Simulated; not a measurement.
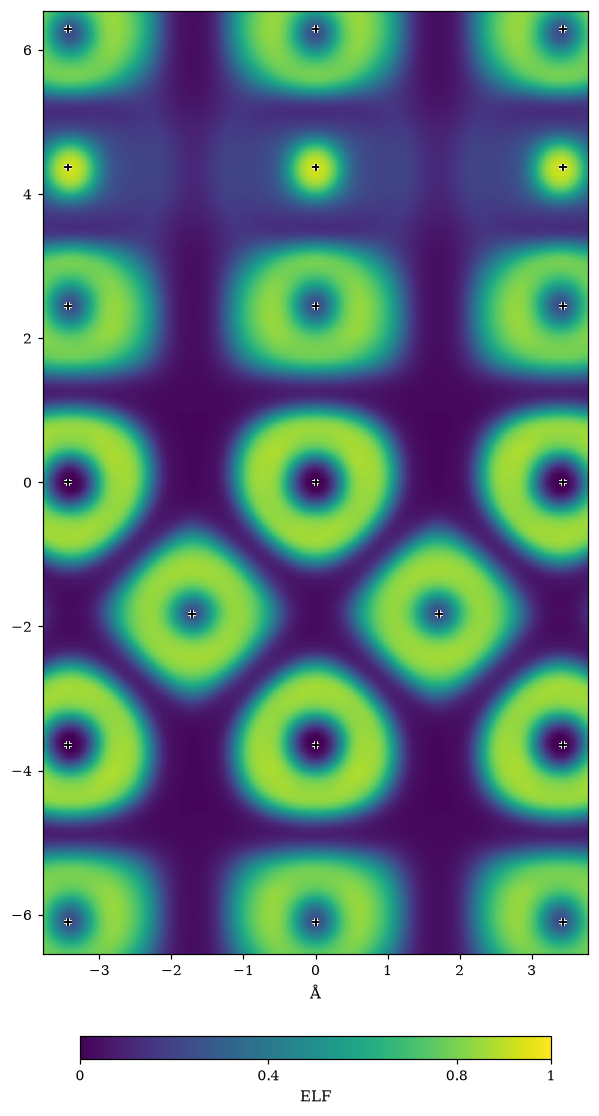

The ELF on a plane through atoms (crosses mark nuclei in the plane).

Computed with an electronic-structure code, DFT PBEsol, scalar-relativistic, plane waves, PAW.

Candidates:
A. YCo$_{5}$, a = 4.94 Å, b = 4.94 Å, c = 3.98 Å, α = 90.00°, β = 90.00°, γ = 120.00°. Space group P6/mmm; computed pressure about −9 GPa in this cell; spin-polarised.
B. Sr$_{2}$CuO$_{3}$, a = 3.44 Å, b = 3.88 Å, c = 12.39 Å, α = 90.00°, β = 90.00°, γ = 90.00°. Space group Immm; changed on purpose from its base cell (volume × 0.97, shape and atoms relaxed); computed pressure about 3 GPa in this cell; computed without spin polarisation.
C. NiSb, a = 3.92 Å, b = 3.92 Å, c = 5.07 Å, α = 90.00°, β = 90.00°, γ = 120.00°. Space group P6₃/mmc; computed without spin polarisation.

**Which candidate gave the map?**

Candidate B: Sr$_{2}$CuO$_{3}$ on the (010) plane of the conventional cell, which holds Sr, Cu and O. Cu–O (1.92 Å): the ELF peaks at about 0.80 in the valence shell of O, 0.6 Å from its nucleus, and is about 0.25 at the midpoint; no shared electron pair shows on this line. Sr–O (2.45 Å): the ELF is about 0.10 at the midpoint; no shared electron pair shows on this line.

Wall-clock times: PBEsol single point (6 atoms), 34 s on 2 threads of Intel Xeon 6975P-C (Granite Rapids); PBEsol cell relaxation (4 atoms), 42 s on one thread of Intel Xeon 6975P-C (Granite Rapids); PBEsol fixed-volume relaxation (6 atoms), 65 s on 2 threads of AMD EPYC 9R45 (Zen 5). This isn't a like-for-like benchmark. The hosts were shared with other jobs. The program was a development build.
